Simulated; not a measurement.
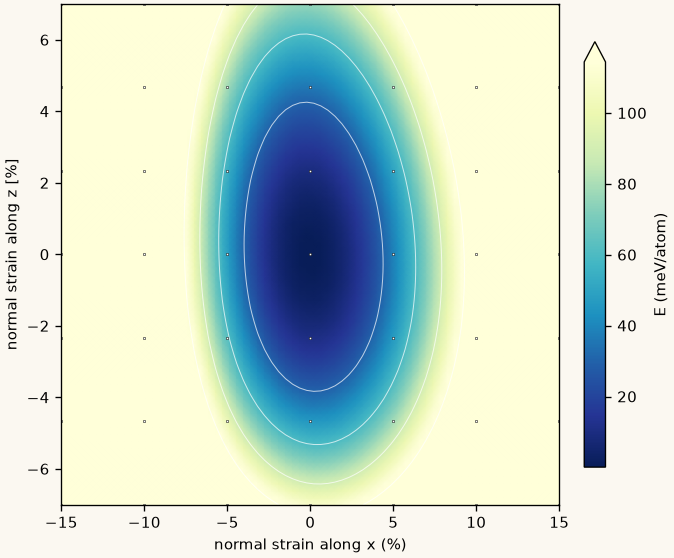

SiC (P6_3mc, No. 186; 8 atoms in the cell). The energy is mapped over two homogeneous strains (x along [1 0 0], y along [1 2 0], z along [0 0 1] of the conventional cell). First axis: normal strain along x. Second axis: normal strain along z. Nothing is relaxed (fractional coordinates fixed). The grid has 7 × 7 points. Energies: meV/atom, counted from the lowest grid point. The band gap closes in part of the range. The calculation used DFT PBE, scalar-relativistic, plane waves, PAW. Settings: cutoff 520 eV, k-mesh 12×12×4 in the order of the run's cell vectors, gaussian smearing 0.05 eV, no spin polarisation.

Drawn: a smooth colour map with a few white contour lines, dots at the grid points, one colour for all values above the top of the scale. Between grid points the surface is interpolated.

Where is the minimum, and how stiff is the crystal against these two strains (in GPa)?

Answer. The interpolated minimum is at 0.0 % and 0.0 %. Divided by the cell volume of 84.0 Å³, the second derivatives of the energy there are about 530 GPa along the first strain and 560 GPa along the second, with a cross term of about 35 GPa (clamped ions). Round the minimum the two coordinates are weakly coupled (coupling 0.06 in units of the two stiffnesses).

PAW datasets: the set soft_1.

Time and hardware: the run behind this (8 atoms in its input) took 8.8 min of wall time on 2 threads of Intel Xeon Platinum 8488C (Sapphire Rapids). The command was `dft run input.yaml --threads 2 --pin off --max-ram 4096MiB --backend cpu --events-out ev --progress --plain --runs-dir out`. The host was shared, so the time is rough. The program was a development build.
